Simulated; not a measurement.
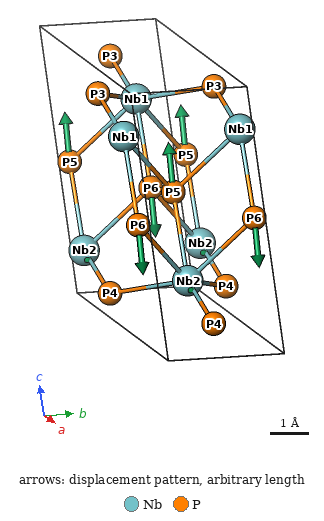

One vibrational mode of crystalline NbP2 at the zone centre. Displacements are drawn as green arrows; their common scale and sign are arbitrary. Style: ball-and-stick. Shown: the conventional cell (2 times the calculation's cell), slightly off an axis. Lengths and directions refer to the drawn axes.

Computed with an electronic-structure code, DFT PBEsol, scalar-relativistic, plane waves, PAW. (plane-wave cutoff 420 eV; k-point mesh 12 × 12 × 6; occupations fermi dirac; smearing width 0.15 eV; no spin polarisation)

The frequencies depend somewhat on the k-mesh and the smearing.

Q: Describe the mode and give its frequency.

A: This is the A_g mode at 354 cm⁻¹, optical level 11 of 15, counted from below, Raman-active by symmetry. Atoms of one kind move against one another, with no net shift of any sublattice; the kinetic energy is shared as P 96 %, Nb 4 %.

The PBEsol phonon run behind this needed 2.4 min (wall time) on 4 threads of Intel Xeon Platinum 8375C (Ice Lake), with a peak memory of 2.4 GiB. The host was shared, so the time is rough. The program was a development build.
